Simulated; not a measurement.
**Run report: InSe, band-structure calculation (part 1 of 2)**

System: InSe (R3m, 4 atoms in the cell).
Method: DFT, PBEsol, PAW with the program's default frozen-core files, scalar-relativistic, no spin polarisation.

The structure derives from an entry of the Crystallography Open Database. It belongs to a series of runs on one base structure; here: PAW files in place of LAPW. Figures and captions count atoms from 1; the log counts them from 0 in places.

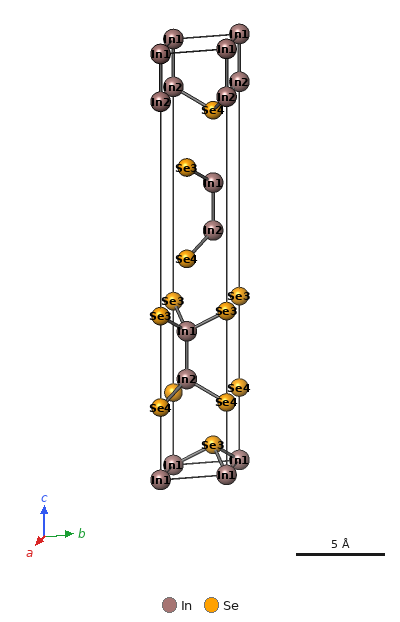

The structure (ball-and-stick view of the cell 3 times as large as that of the calculation, set on its symmetry axes, seen slightly off an axis; atoms are numbered from 1 in the order of the input).

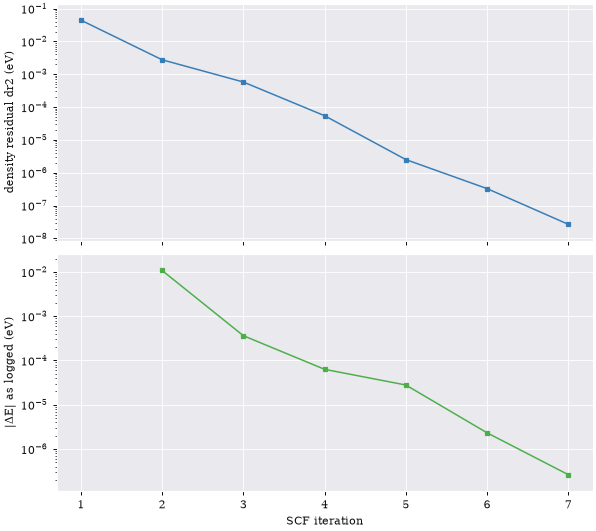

Convergence of the self-consistent field: density residual dr2 and size of the energy change against the SCF iteration. The residual falls at every step.

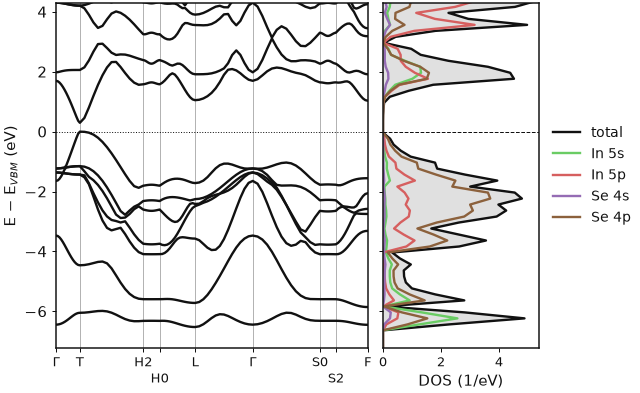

Band structure along Γ–T–H2–H0–L–Γ–S0–S2–F and density of states (projected on Löwdin-orthogonalised atomic shells), with energies from the valence-band top. There is a gap of 0.30 eV on this path, direct, at T.

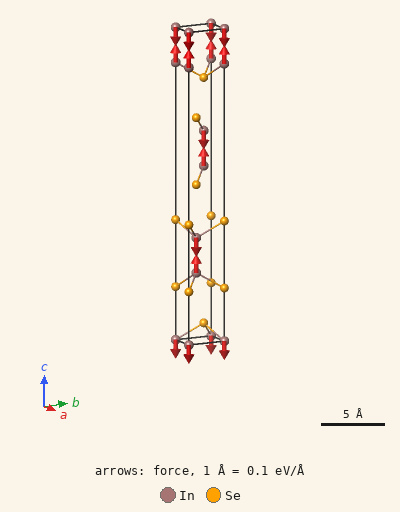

Forces on the atoms as red arrows (ball-and-stick view of the cell 3 times as large as that of the calculation, set on its symmetry axes, seen slightly off an axis); the smallest are left out. The largest act on In1, In2 (0.15 eV/Å). Atoms are counted from 1 in the order of the input and aren't labelled in the picture. The geometry is not a stationary point of this energy.

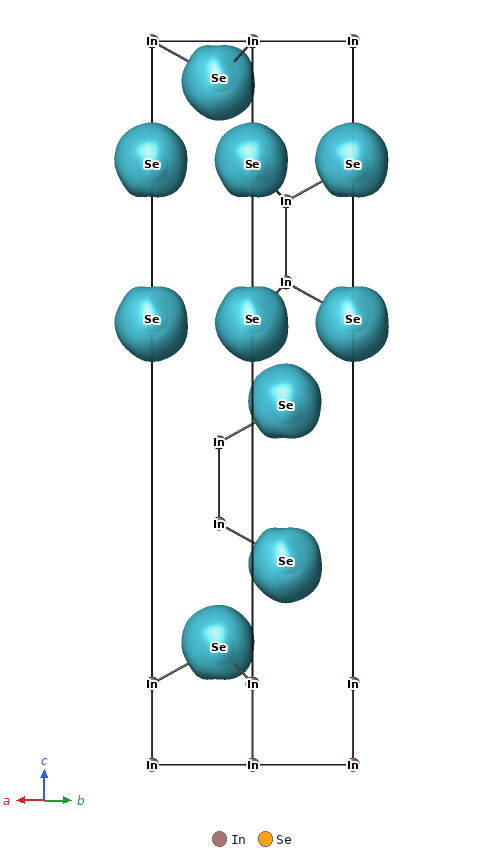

Isosurface of the ELF at 0.65 (cyan), seen along [110]. Core shells and regions of very low density are left out. Sticks mark near contacts. The outline is the cell set on symmetry axes. Profiles from the grid: In–Se (2.64 Å): the ELF is about 0.50 at the midpoint. In–In (2.80 Å): the ELF is about 0.55 at the midpoint. The plotted fields are those of the smooth pseudo-waves, so they aren't physical inside the PAW spheres.

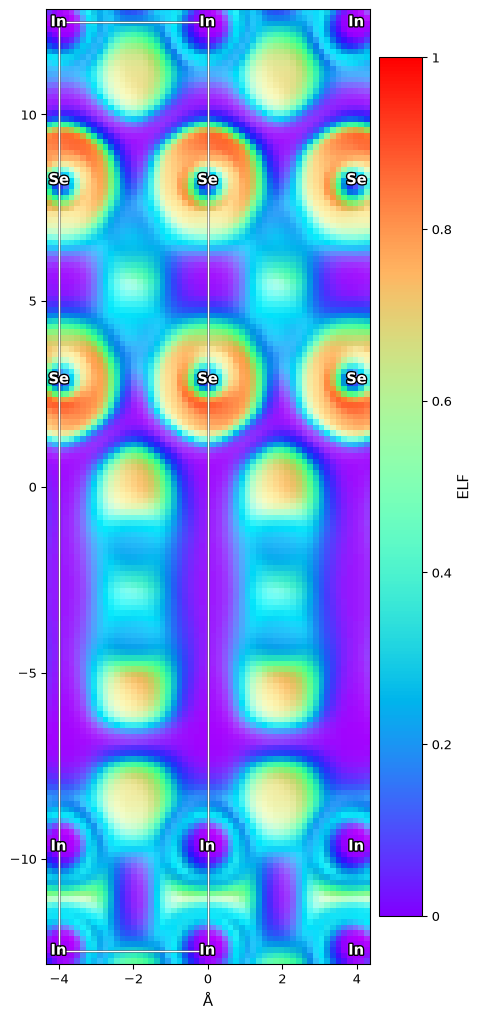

ELF on the (100) plane of the conventional cell. Atoms in the plane: In and Se. In–In (2.80 Å): the ELF is about 0.55 at the midpoint.

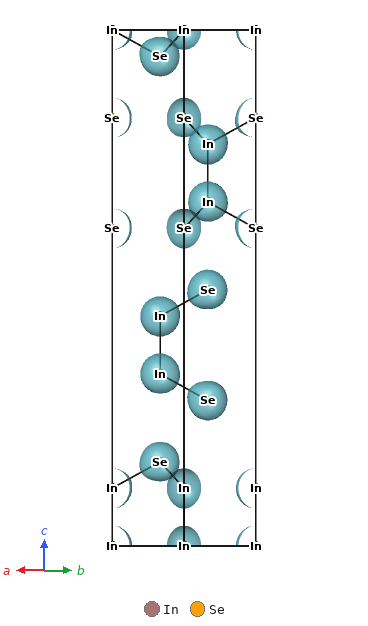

Isosurface of the valence pseudo-density at 0.6 e/Å³ (cyan), seen along [110]. Sticks mark near contacts. The outline is the cell set on symmetry axes. At this value the density breaks into separate islands; it holds about 75 % of the electrons treated as valence (semicore included). It is pinched off along the In–Se (2.64 Å) and In–In (2.80 Å) contacts. On the grid the lowest density along these lines, outside the cores, is 0.4 e/Å³ (In–Se, 2.64 Å) and 0.33 e/Å³ (In–In, 2.80 Å).

The input that produced these results follows, with the program's output.

### Input
```yaml
crystal:
  lattice:
    - [1.9999996503, 1.1547003365, 8.31667]
    - [-1.9999996503, 1.1547003365, 8.31667]
    - [0.0, -2.309400673, 8.31667]
  atoms:
    - { symbol: In, position: [0.0, 0.0, 0.0] }
    - { symbol: In, position: [0.1122, 0.1122, 0.1122] }
    - { symbol: Se, position: [0.6155, 0.6155, 0.6155] }
    - { symbol: Se, position: [0.83, 0.83, 0.83] }
kpoints:
  mp_grid: { grid: [7, 7, 7] }
  band_path:
    path:
      - [0.0, 0.0, 0.0]
      - [-0.5, -0.5, -0.5]
      - [-0.5, -0.1795180059, -0.8204819941]
      - [-0.1795180059, 0.1795180059, -0.5]
      - [0.0, 0.0, -0.5]
      - [0.0, 0.0, 0.0]
      - [0.0, 0.3397590029, -0.3397590029]
      - [-0.3397590029, 0.0, -0.6602409971]
      - [-0.5, 0.0, -0.5]
    npoints: 14
scf:
  occupations: { method: fermi_dirac, width: 0.01 }
hamiltonian:
  xc: pbesol
  pseudopotentials: { kind: paw }
output:
  forces: true
  stress: true
  eigenvalues: true
  efg: { contact_densities: true }
  populations: true
  bader: true
  dos: { projected: true, de: 0.2, e_range: [-14, 8] }
  write_density: true
  write_potential: true
  elf: true
  volumetric_format: npy
```

Command:
```bash
dft run input.yaml --threads 1 --pin off --max-ram 6144MiB --backend cpu --events-out ev --progress --plain --runs-dir out
```

### Output
```
basis.fft_grid_basis auto: the FFT boxes are laid along the combinations [[1, -1, 0], [0, 1, 0], [0, -1, 1]] of the cell's own vectors, 4.000, 8.631 and 4.000 Å long. The dense box has 27×60×27 points. Along the cell's own vectors, as sized, it would have 60×60×60, 4.94 times as many. Of the 6 symmetry operations that the crystal satisfies within crystal.symmetry.tolerance (time reversal apart; of a slab, those that keep its plane) the dense box along the cell's own vectors carries 6, and the one as laid loses 4 of those. basis.fft_grid_basis: typed keeps the cell's own vectors: state it where this run's energies or levels are differenced outside the engine with another run's, or held beside a run that keeps those vectors. Those combinations have planes normal to reciprocal vector 3, as the cell's own vectors have. Each planar average written beside output.write_density, output.write_potential has a row for each plane of the box: 27. The volumetric files lie along those combinations, not along the cell's own vectors: a cube or XSF file states them, and fields.json those of NumPy files.
In: output.efg is read without spin–orbit coupling, which moves field gradients at and beside such atoms by some per cent and up to a factor of two; PAW files take it under magnetization.noncollinear and magnetization.spin_orbit
Engine: dft, x86_64-unknown-linux-gnu
Pseudopotentials: kind: paw
Pseudopotential: In, paw, valence charge 13, recommended cutoff 420 eV (normal), In.paw
Pseudopotential: Se, paw, valence charge 16, recommended cutoff 420 eV (normal), Se.paw
Functional definition: PBEsol
  exchange = pbesol_x
  correlation = pbesol_c
Crystal: 4 atoms, lattice volume = 115.239 Å³
Basis set: ecut = 420 eV, 2283 PW (Γ), FFT grids on a1−a2, a2, −a2+a3, exchange–correlation on 54×120×54 points (8 copies of the dense FFT grid, shifted against one another)
Bands: 35, of which v1, the nominal top of the filled ones, is band 29 counted from 1 (28 counted from 0)
Symmetry: 6 space group operations
Space group: R3m (ITA 160), of the structure as read, at distance tolerance 4.9e-5 Å
k-points: 44 of 343 (time reversal used)
Non-local potential: In, projectors of the file, l = 0: 2, l = 1: 2, l = 2: 2, l = 3: 2
Non-local potential: Se, projectors of the file, l = 0: 2, l = 1: 2, l = 2: 3, l = 3: 1
PAW form: soft (Blöchl's): semilocal exchange-correlation on the pseudo side does not see the compensation charge
PAW frozen core: In, regenerated for the run's functional, and the local potential with it (the file was generated under x = pbe(κ = 0.804, μ = 0.2195149727645171), c = pbe(β = 0.06672455060314922))
PAW frozen core: Se, regenerated for the run's functional, and the local potential with it (the file was generated under x = pbe(κ = 0.804, μ = 0.2195149727645171), c = pbe(β = 0.06672455060314922))
PAW one-centre angular grid: In, 590 points (default); XC on 64 Gauss nodes
PAW one-centre angular grid: Se, 590 points (default); XC on 64 Gauss nodes
Initial density: superposition of atomic densities (neutral atoms: chi_scale 0, normalization atom), corrected by the library's trained network
Initial wavefunctions: pseudopotential atomic-orbital guess
Functional: x = pbesol(κ = 0.804, μ = 0.12345679012345678), c = pbesol(β = 0.046)
SCF iter   1: F=—  HF=-21901.165695 eV  |F-HF|=—  |Δ(HF+E_count)|=         —  Δρ=4.24e-3  dr2=4.45e-2  ethr=1.77e-3  ⟨swp⟩=6.9  Hψ=6663  notcnv=0
preconditioner: auto → Resta (q_TF=auto, 2.433 Å⁻¹)  ε∞=3.4  [insulator: Δε(μ)=0.658 eV  Ē_g=13.877 eV  σ=0.010 eV  W_gap=1.00  n_scr=30 (ndim 8)  ℏωp=21.3 eV  f_vac=0.077  D(μ)=0.00/eV (n_scr^D=0)  ε∞_Penn≈3.4]
SCF iter   2: F=—  HF=-21901.154876 eV  |F-HF|=—  |Δ(HF+E_count)|=   1.08e-2  Δρ=1.49e-3  dr2=2.76e-3  ethr=7.67e-5  ⟨swp⟩=3.0  Hψ=2224  notcnv=0  defer=52
SCF iter   3: F=—  HF=-21901.154514 eV  |F-HF|=—  |Δ(HF+E_count)|=   3.63e-4  Δρ=6.40e-4  dr2=5.80e-4  ethr=4.77e-6  ⟨swp⟩=2.0  Hψ=2536  notcnv=0  defer=52
SCF iter   4: F=—  HF=-21901.154577 eV  |F-HF|=—  |Δ(HF+E_count)|=   6.31e-5  Δρ=1.96e-4  dr2=5.46e-5  ethr=1.00e-6  ⟨swp⟩=2.0  Hψ=2005  notcnv=0  defer=52
SCF iter   5: F=—  HF=-21901.154605 eV  |F-HF|=—  |Δ(HF+E_count)|=   2.79e-5  Δρ=4.15e-5  dr2=2.52e-6  ethr=9.41e-8  ⟨swp⟩=2.7  Hψ=2741  notcnv=0  defer=52
SCF iter   6: F=—  HF=-21901.154607 eV  |F-HF|=—  |Δ(HF+E_count)|=   2.32e-6  Δρ=1.53e-5  dr2=3.29e-7  ethr=4.34e-9  ⟨swp⟩=2.0  Hψ=2764  notcnv=0  defer=52
SCF iter   7: F=-21901.154607 eV  HF=-21901.154607 eV  |F-HF|=5.00e-8  |Δ(HF+E_count)|=   2.63e-7  Δρ=4.59e-6  dr2=2.69e-8  ethr=1.72e-10  ⟨swp⟩=13.7  Hψ=12551  notcnv=0
SCF 1 converged in 7 iterations: F = -21901.154607 eV  dr2 = 2.69e-8
  Residual-converged pass: ⟨swp⟩=1.0  Hψ=1716  notcnv=0  max |occ|·‖R‖ = 7.1e-9 eV (tolerance 1.0e-8 eV)  dr2=2.69e-8  dr2_onsite=3.21e-9  max |Δocc| = 2.5e-26
  greatest PAW one-centre occupation: 1.000 electrons in one spin orbital (limit 2), on the Se atom at site 3 (counted from 0), in its partial waves of l = 2
NSCF: frozen V_eff on 113 k-points
SCF converged after 7 iterations
Free energy (F): -21901.154607 eV
Harris-Foulkes:  -21901.154607 eV  (|F-HF|=5.00e-8)
Internal energy: -21901.154607 eV  (E = F + TS)
E sigma→0 (E₀):  -21901.154607 eV
Fermi energy:    7.537268 eV
--- Per-component energies (eV) ---
  E_band       = -910.573977
  E_kinetic    = 723.372101
  E_local      = -7846.179729  (includes V_loc(G=0)·N_el)
  E_nonlocal   = -448.434237
  E_hartree    = 3613.182259
  E_xc         = -633.060994
  E_vxc        = -395.212537  (∫ρ·V_xc dr)
  E_paw        = -11904.084537  (= ΣΔE_a)
  E_vpaw       = -170.487448  (= ΣTr[D̂ρ^β])
  E_aug_tail   = -0.001159  (compensation charges beyond the density's cutoff)
  E_ewald      = -5408.437017
  E_core_change = 2.488706  (= ΣΔE_core)
  E_smearing   = -0.000000  (= −TS)
  E_closure    = -0.000000  (closes the sum)
  Σ components = -21901.154607   (vs F -21901.154607, Δ=0.00e0)
--- Forces (eV/Å), atoms counted from 1 ---
  atom   1  In    -0.00000000     0.00000000     0.15259730
  atom   2  In     0.00000000     0.00000000    -0.15218694
  atom   3  Se     0.00000000     0.00000000    -0.00774441
  atom   4  Se     0.00000000    -0.00000000     0.00734978
  max |Σ_I F_I| component: 1.57e-5 eV/Å
--- Stress (GPa, compression-positive) ---
        0.441608       0.000000      -0.000000
        0.000000       0.441608      -0.000000
        0.000000      -0.000000      -0.132218
  P = ⅓ Tr σ = 0.2503 GPa (2.503 kbar)
```

Cost: the run behind this (4 atoms in its input) took 45 s of wall time on one thread of Intel Xeon 6975P-C (Granite Rapids), with a peak memory of 0.6 GiB. The host was shared, and the program was a development build.
